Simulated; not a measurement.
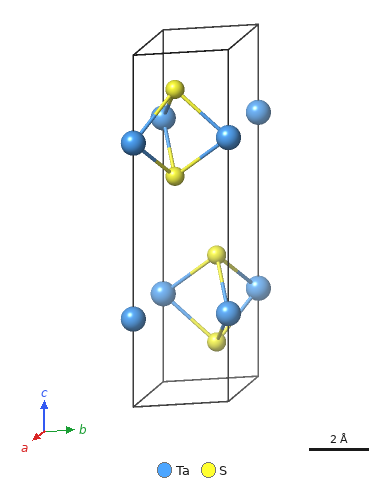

Crystal structure, ball-and-stick style, seen slightly off an axis. The parallelepiped is the conventional unit cell.

> Find the formula by counting the atoms in the cell.

TaS2. The cell holds 2 Ta, 4 S, counting shared atoms by their share.

> Identify the Bravais lattice.

Primitive hexagonal.

> How do the bonded atoms link up through the crystal?

The contacts within bonding distance build TaS2 layers parallel to (001).

The structure was taken from a structure listed in the Materials Project. Earlier steps of the study may have refined or changed the cell and positions. It went into a calculation with the program.

Time and hardware: the PBE single point behind this (6 atoms in its input) needed 2.8 s of wall time on one thread of Arm Neoverse V2, with a peak memory of 0.36 GiB. The host was shared, and the program was a development build.
